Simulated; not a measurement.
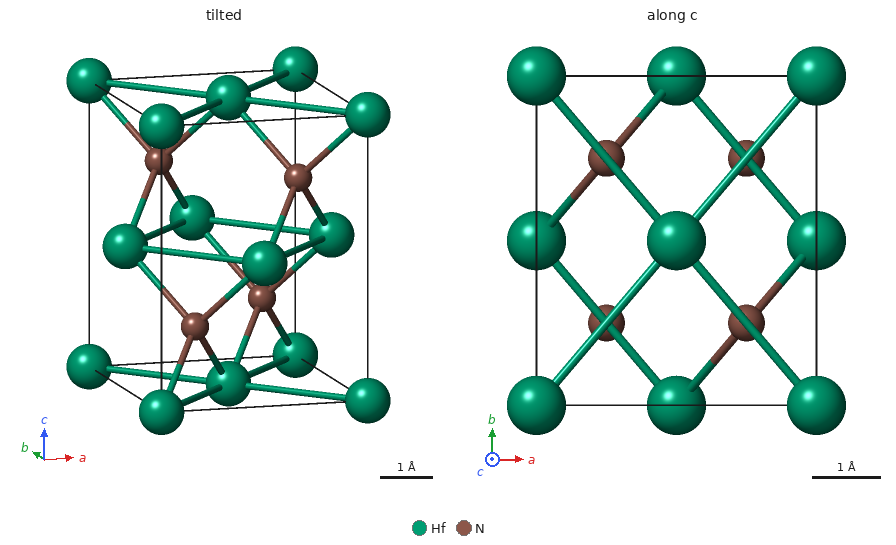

Structure drawing (ball-and-stick), viewed slightly off an axis and along the c axis. One conventional unit cell is framed, with atoms on its boundary repeated. Cell: a = 4.158 Å, b = 4.892 Å, c = 5.625 Å, α = 90.00°, β = 90.00°, γ = 90.00°.

Explain the picture.

Composition: HfN. The atoms follow space group F222 (No. 22); the Bravais lattice is face-centred orthorhombic. Cell content 4 Hf, 4 N; Z = 4. Counting contacts within bonding distance, the coordination numbers are Hf 8 and N 4. Some metal-metal contacts may not be counted.

The initial geometry was a structure listed in the Materials Project. The cell was then strained or its atoms displaced on purpose. The program was used for an electronic-structure calculation on it.

Time and hardware: the r2SCAN single point behind this (2 atoms in its input) took 82 s on one thread of Intel Xeon 6975P-C (Granite Rapids), with a peak memory of 1.4 GiB. The host was shared, so the time is rough. The program was a development build.
